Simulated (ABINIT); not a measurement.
# Run report: TiAu, phonon calculation

System: TiAu (2 atoms in the cell).
Method: Kohn-Sham DFT of a periodic cell, LDA, JTH PAW LDA v2.0 (ABINIT 10.8.3).

The structure derives from an entry of the Crystallography Open Database. The run did not end well.

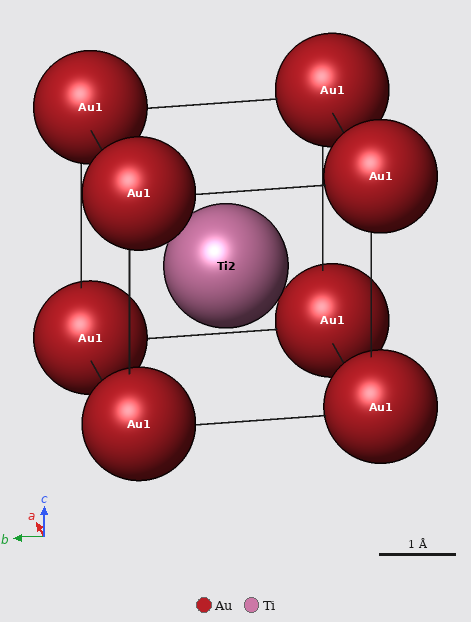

*The structure (spheres-only view of the cell of the calculation, seen at an oblique angle; atoms are numbered from 1 in the order of the input). An atom can appear more than once, as a periodic image.*

### Input
```
ndtset 2

pp_dirpath "./"
pseudos "Au.LDA_PW-JTH.xml, Ti.LDA_PW-JTH.xml"

acell 3*1.0
rprim
     6.1491688095     0.0000000000     0.0000000000
     0.0000000000     6.1491688095     0.0000000000
     0.0000000000     0.0000000000     6.1491688095
ntypat 2
znucl 79 22
natom 2
typat 1 2
chkprim 0
chksymtnons 0
tolsym 1.0e-6
xred
   0.0231490000  -0.0429550000   0.0128300000
   0.5447030000   0.4921990000   0.4689170000

ecut 15.0
pawecutdg 30.0

ngkpt 10 10 10
nshiftk 1
shiftk 0.0 0.0 0.0

ixc 7

nband 20
occopt 7
tsmear 0.2 eV

nstep 75

prteig 0
prtebands 0
prtwf 0
prtden 0
prtpot 0

kptopt1 1
tolvrs1 1.0e-11
prtwf1 1
tolwfr1 1.0e-14
nbdbuf1 4
nline1 6

rfphon2 1
rfatpol2 1 2
rfdir2 1 1 1
getwfk2 1
kptopt2 3
nqpt2 1
qpt2 0.137 0.0 0.0
tolvrs2 1.0e-8
```

Launch command:
```bash
abinit run.abi > log 2>&1
```

### Output
```
.Version 10.8.3 of ABINIT
 DATASET    1 : space group P1 (#  1); Bravais aP (primitive triclinic)
================================================================================
 Values of the parameters that define the memory need for DATASET  1.
     intxc =       0    ionmov =       0      iscf =      17    lmnmax =      18
     lnmax =       6     mgfft =      24  mpssoang =       3    mqgrid =    3001
     natom =       2  nloc_mem =       2    nspden =       1   nspinor =       1
    nsppol =       1      nsym =       1    n1xccc =       1    ntypat =       2
    occopt =       7   xclevel =       1
       mpw =         661          nfft =       13824          nkpt =         504
 PAW method is used; the additional fine FFT grid is defined by:
   mgfftf=        32    nfftf =     32768
================================================================================
================================================================================

 DATASET    2 : space group P1 (#  1); Bravais aP (primitive triclinic)
================================================================================
 Values of the parameters that define the memory need for DATASET  2 (RF).
     intxc =       0      iscf =       7    lmnmax =      18     lnmax =       6
     mgfft =      24  mpssoang =       3    mqgrid =    3001     natom =       2
  nloc_mem =       2    nspden =       1   nspinor =       1    nsppol =       1
      nsym =       1    n1xccc =       1    ntypat =       2    occopt =       7
   xclevel =       1
      nfft =       13824          nkpt =        1000
================================================================================
================================================================================

--------------------------------------------------------------------------------
------------- Echo of variables that govern the present computation ------------
--------------------------------------------------------------------------------
 -outvars: echo values of preprocessed input variables --------
            acell      1.0000000000E+00  1.0000000000E+00  1.0000000000E+00 Bohr
              amu      1.96966540E+02  4.78800000E+01
          chkprim           0
      chksymtnons           0
             ecut      1.50000000E+01 Hartree
           getwfk1          0
           getwfk2          1
             iscf1         17
             iscf2          7
                       outvar_i_n : Printing only first  50 k-points.
              ixc           7
           jdtset        1    2
                       outvar_i_n : Printing only first  50 k-points.
           kptopt1          1
           kptopt2          3
         kptrlatt       10    0    0      0   10    0      0    0   10
          kptrlen      6.14916881E+01
            natom           2
            nband1         20
            nband2         20
           nbdbuf1          4
           nbdbuf2          2
           ndtset           2
            ngfft          24      24      24
          ngfftdg          32      32      32
             nkpt1        504
             nkpt2       1000
            nline1          6
            nline2          4
             nqpt1          0
             nqpt2          1
            nstep          75
             nsym           1
           ntypat           2
                       prtocc : prtvol=0, do not print more k-points.
                       prtocc : prtvol=0, do not print more k-points.
           occopt           7
        optdriver1          0
        optdriver2          1
        pawecutdg      3.00000000E+01 Hartree
           prtden           0
        prtebands           0
           prteig           0
            prtwf1          1
            prtwf2          0
              qpt1     0.00000000E+00  0.00000000E+00  0.00000000E+00
              qpt2     1.37000000E-01  0.00000000E+00  0.00000000E+00
           rfphon1          0
           rfphon2          1
            rprim      6.1491688095E+00  0.0000000000E+00  0.0000000000E+00
                       0.0000000000E+00  6.1491688095E+00  0.0000000000E+00
                       0.0000000000E+00  0.0000000000E+00  6.1491688095E+00
          spgroup           1
           tolsym      1.00000000E-06
           tolvrs1     1.00000000E-11
           tolvrs2     1.00000000E-08
           tolwfr1     1.00000000E-14
           tolwfr2     0.00000000E+00
           tsmear      7.34986444E-03 Hartree
            typat      1  2
           useylm           1
                       outvars : Printing only first  50 k-points.
           xangst      7.5326845949E-02 -1.3977556990E-01  4.1748819971E-02
                       1.7724635608E+00  1.6016155449E+00  1.5258559170E+00
            xcart      1.4234710877E-01 -2.6413754621E-01  7.8893835826E-02
                       3.3494706980E+00  3.0266147389E+00  2.8834497906E+00
             xred      2.3149000000E-02 -4.2955000000E-02  1.2830000000E-02
                       5.4470300000E-01  4.9219900000E-01  4.6891700000E-01
            znucl       79.00000   22.00000

================================================================================

 chkinp: Checking input parameters for consistency, jdtset=   1.

 chkinp: Checking input parameters for consistency, jdtset=   2.

================================================================================
== DATASET  1 ==================================================================

--- !DatasetInfo
iteration_state: {dtset: 1, }
dimensions: {natom: 2, nkpt: 504, mband: 20, nsppol: 1, nspinor: 1, nspden: 1, mpw: 661, }
cutoff_energies: {ecut:  15.0, pawecutdg:  30.0, }
electrons: {nelect:   2.30000000E+01, charge:   0.00000000E+00, occopt:   7.00000000E+00, tsmear:   7.34986444E-03, }
meta: {optdriver: 0, ionmov: 0, optcell: 0, iscf: 17, paral_kgb: 0, }
...

 Exchange-correlation functional for the present dataset will be:
  LDA: Perdew-Wang 92 LSD fit to Ceperley-Alder data - ixc=7
  J.P.Perdew and Y.Wang, PRB 45, 13244 (1992)

 Real(R)+Recip(G) space primitive vectors, cartesian coordinates (Bohr,Bohr^-1):
 R(1)=  6.1491688  0.0000000  0.0000000  G(1)=  0.1626236  0.0000000  0.0000000
 R(2)=  0.0000000  6.1491688  0.0000000  G(2)=  0.0000000  0.1626236  0.0000000
 R(3)=  0.0000000  0.0000000  6.1491688  G(3)=  0.0000000  0.0000000  0.1626236
 Unit cell volume ucvol=  2.3251407E+02 bohr^3
 Angles (23,13,12)=  9.00000000E+01  9.00000000E+01  9.00000000E+01 degrees

 Coarse grid specifications (used for wave-functions):

 getcut: wavevector=  0.0000  0.0000  0.0000  ngfft=  24  24  24
         ecut(hartree)=     15.000   => boxcut(ratio)=   2.23864

 getcut : COMMENT -
  Note that boxcut > 2.2 ; recall that boxcut=Gcut(box)/Gcut(sphere) = 2
  is sufficient for exact treatment of convolution.
  Such a large boxcut is a waste : you could raise ecut
  e.g. ecut=   18.793143 Hartrees makes boxcut=2

 Fine grid specifications (used for densities):

 getcut: wavevector=  0.0000  0.0000  0.0000  ngfft=  32  32  32
         ecut(hartree)=     30.000   => boxcut(ratio)=   2.11061

--- Pseudopotential description ------------------------------------------------
- pspini: atom type   1  psp file is ./Au.LDA_PW-JTH.xml
 Pseudopotential format is: paw10
 basis_size (lnmax)=  6 (lmn_size= 18), orbitals=   0   0   1   1   2   2
 Spheres core radius: rc_sph= 2.50869560
 Shapefunction is SIN type: shapef(r)=[sin(pi*r/rshp)/(pi*r/rshp)]**2
 Radius for shape functions =  2.26305713
 Compensation charge density is not taken into account in XC energy/potential

- pspini: atom type   2  psp file is ./Ti.LDA_PW-JTH.xml
 Pseudopotential format is: paw10
 basis_size (lnmax)=  6 (lmn_size= 18), orbitals=   0   0   1   1   2   2
 Spheres core radius: rc_sph= 2.30802695
 Shapefunction is BESSEL type: shapef(r,l)=aa(1,l)*jl(q(1,l)*r)+aa(2,l)*jl(q(2,l)*r)
 Radius for shape functions =  2.01037111
 Compensation charge density is not taken into account in XC energy/potential

   1.35463149E+03                                ecore*ucvol(ha*bohr**3)
--------------------------------------------------------------------------------

================================================================================

--- !BeginCycle
iteration_state: {dtset: 1, }
solver: {iscf: 17, nstep: 75, nline: 6, wfoptalg: 10, }
tolerances: {tolwfr: 1.00E-14, tolvrs: 1.00E-11, }
...

     iter   Etot(hartree)      deltaE(h)  residm     nres2
 ETOT  1  -91.199700356405    -9.120E+01 1.048E+01 1.397E+01
 ETOT  2  -93.272784553859    -2.073E+00 3.469E-02 2.453E+01
 ETOT  3  -93.064225821336     2.086E-01 2.802E-02 2.705E+00
 ETOT  4  -93.077453652676    -1.323E-02 1.446E-03 5.938E-01
 ETOT  5  -93.075929371260     1.524E-03 3.137E-03 2.139E-01
 ETOT  6  -93.076525736155    -5.964E-04 1.630E-03 9.487E-02
 ETOT  7  -93.077085024415    -5.593E-04 1.144E-04 2.868E-02
 ETOT  8  -93.077231119183    -1.461E-04 3.095E-05 1.773E-02
 ETOT  9  -93.077163913000     6.721E-05 1.879E-05 2.620E-03
 ETOT 10  -93.077164088241    -1.752E-07 2.431E-06 5.548E-04
 ETOT 11  -93.077161172189     2.916E-06 1.327E-06 3.822E-05
```

### What the run reported

- outcome: stopped at the time limit
- space group (tolerance 0.01 Å): P1 (1)
- hardware: 1 thread of Arm Neoverse N1, 24 GiB of memory available, shared host
- wall time: 6.7 min
- peak memory: 0.27 GiB

Some settings of this run were drawn to be unusual or wrong (qpt2 set to 0.137 0.0 0.0 (from [0.0, 0.0, 0.0]); kptopt2 set to 3 (from 2)). The run was cut off by its time limit, so the output is incomplete.
